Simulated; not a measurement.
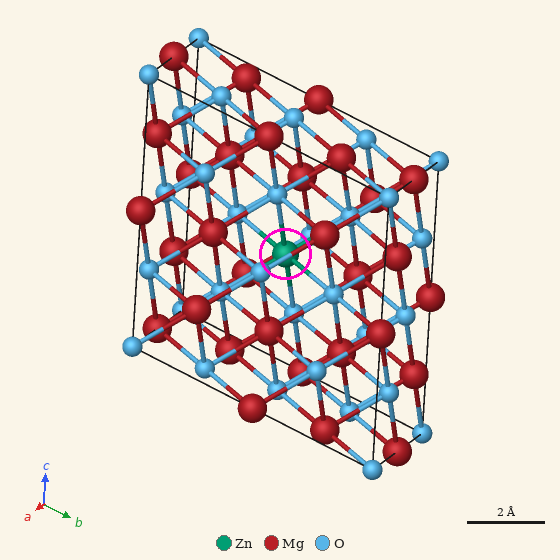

View slightly off an axis, drawn as a ball-and-stick model. Lines trace the edges of the supercell. The host is MgO, in a cell of 32 sites, and the cell is neutral. A ring marks the defect's site.

### What kind of defect was put in?

Zinc on a magnesium site (a substitutional impurity). It is bonded to six O in an octahedral arrangement at about 2.1 Å.

The atoms were relaxed in the host's cell with the program, DFT PBEsol, scalar-relativistic, plane waves, PAW.

Run time: the PBEsol relaxation behind this (32 atoms in its input) took 6.2 s (wall time) on 8 threads of Arm Neoverse V1, with a peak memory of 0.8 GiB. The machine was shared with other jobs. The program was a development build.
